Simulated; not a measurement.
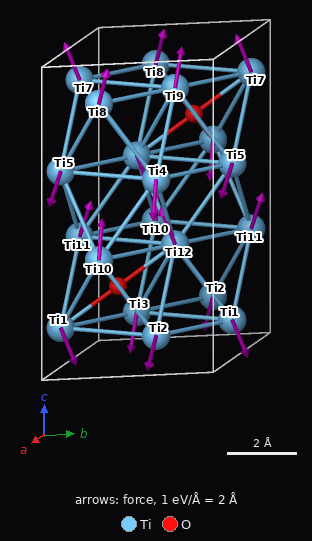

Starting geometry of a crystal of Ti6O (built on the database_163 type) (coarse preliminary run) with the computed forces as purple arrows. Style: ball-and-stick. Shown: the cell of the calculation, slightly off an axis.

Case: structure reported for this formula (P-31c, No. 163).

Theory: DFT PBE, scalar-relativistic, plane waves, PAW.

Input
```yaml
crystal:
  lattice:
    - [5.1399997508, 0.0, 0.0]
    - [-2.5699998754, 4.4513703597, 0.0]
    - [0.0, 0.0, 9.48]
  atoms:
    - { symbol: Ti, position: [0.6667333333, 0.9999666667, 0.125] }
    - { symbol: Ti, position: [3.33333e-05, 0.6667666667, 0.125] }
    - { symbol: Ti, position: [0.3332333333, 0.3332666667, 0.125] }
    - { symbol: Ti, position: [0.9999666667, 0.6667333333, 0.625] }
    - { symbol: Ti, position: [0.6667666667, 3.33333e-05, 0.625] }
    - { symbol: Ti, position: [0.3332666667, 0.3332333333, 0.625] }
    - { symbol: Ti, position: [0.3332666667, 3.33333e-05, 0.875] }
    - { symbol: Ti, position: [0.9999666667, 0.3332333333, 0.875] }
    - { symbol: Ti, position: [0.6667666667, 0.6667333333, 0.875] }
    - { symbol: Ti, position: [3.33333e-05, 0.3332666667, 0.375] }
    - { symbol: Ti, position: [0.3332333333, 0.9999666667, 0.375] }
    - { symbol: Ti, position: [0.6667333333, 0.6667666667, 0.375] }
    - { symbol: O, position: [0.3333333333, 0.6666666667, 0.75] }
    - { symbol: O, position: [0.6666666667, 0.3333333333, 0.25] }
basis:
  ecutwfc: 420
kpoints:
  mp_grid: { grid: [6, 6, 2] }
hamiltonian:
  xc: pbe
scf:
  occupations: { method: gaussian, width: 0.1 }
  lower_state_search: "off"
output:
  forces: true
  stress: true
  eigenvalues: true
relax:
  adjacent_minimum: "off"
  f_tol: 0.04
  max_steps: 70
  cell: { stress_tol: 0.4 }
```

Command:
```bash
dft run input.yaml --threads 1 --pin off --max-ram 2560MiB --backend cpu --events-out ev --progress --plain --runs-dir out
```

Q: Is this structure relaxed? If not, where do the atoms go?

A: It isn't relaxed: the largest force vector, on Ti atoms, is 0.63 eV/Å. The atoms end up moving mostly along the starting forces (cosine between the two patterns 1.00). After 2 accepted moves (4 points after the start) the energy has fallen by 16.8 meV per atom. Largest force component: 0.58 eV/Å at the start, 0.033 eV/Å at the end. The pressure goes from −1.13 to 0.33 GPa. The line search rejected the trial step at point 1 of the run, counted from 0. At 1 point the geometry stayed and the basis and grid were re-selected for the new cell (energy shift of 0.1 meV per atom at most each time). The largest moves relative to the cell, 0.060 Å, are those of 12 atoms (Ti1, Ti2, Ti3, Ti4 and others). Ti2 goes along [−1 −1 −2]. O stays in place. Cell: a = b 5.140 → 5.111 Å (−0.6 %), c 9.480 → 9.475 Å (−0.1 %). Volume −1.2 %. Among the contacts that change: Ti1–Ti12 2.924 → 3.030 Å, Ti1–Ti7 2.925 → 2.822 Å, Ti1–Ti8 2.924 → 2.828 Å, Ti1–Ti11 2.925 → 3.007 Å. Among the angles between lasting bonds that change: Ti4–O13–Ti8 89.2° → 91.8°, Ti4–O13–Ti5 90.8° → 88.5°, Ti4–O13–Ti7 89.1° → 91.3°. The space group stays P-31c (No. 163). Cost: 2.1 min on 1 thread of Intel(R) Xeon(R) Platinum 8259CL CPU @ 2.50GHz (Skylake/Cascade Lake), on a shared host, peak memory 0.67 GiB.
